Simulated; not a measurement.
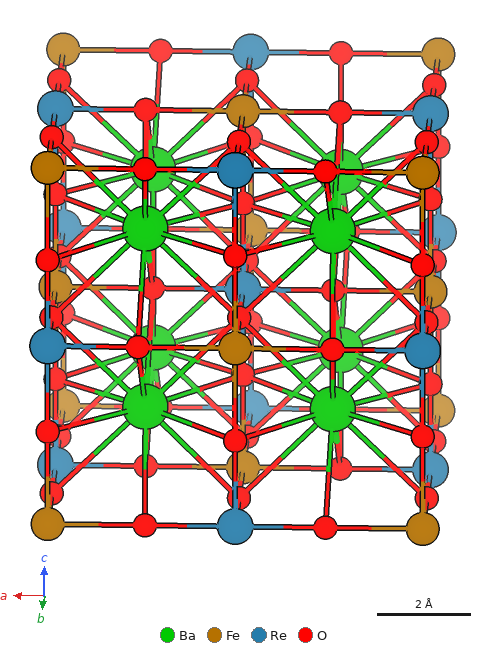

Reference structure: crystalline Ba2FeReO6 (set up in Fm-3m). The picture is a ball-and-stick view of the conventional cell (4 times the calculation's cell), seen from a free direction. Lengths and directions refer to the drawn axes.

Level of theory: DFT PBE+U, scalar-relativistic, plane waves, PAW. Settings: plane-wave cutoff 420 eV; k-point mesh 8 × 8 × 8; occupations gaussian; smearing width 0.1 eV; U Fe 5.3 eV; collinear spin.

Now this is done to it. The volume is changed by −3.0 %. The atoms are relaxed in that cell.

Question: Predict the response.

Answer: It costs 5.4 meV per atom. The pressure goes from 0.0 to 4.5 GPa. The absolute magnetisation per cell goes from 5.34 to 5.39 μB (net moment 3.00 and 3.00 μB). Both are metals. Cell: a = b = c 8.136 → 8.053 Å (−1.0 %). Volume −3.0 %. The largest moves relative to the cell, 0.011 Å, are those of O atoms. Fe and Ba and Re stay in place. Near-neighbour distances before and after: Fe–O 2.110 → 2.077 Å, Ba–O 2.877 → 2.848 Å, O–Re 1.958 → 1.949 Å. The space group stays Fm-3m (No. 225).

Wall-clock times with 10 atoms in the input: PBE+U relaxation, 76 s; PBE+U cell relaxation, 2.1 min. They ran on 2 threads of Arm Neoverse V1. The times give a sense of scale, and aren't a controlled comparison. The hosts were shared with other jobs. The program was a development build.
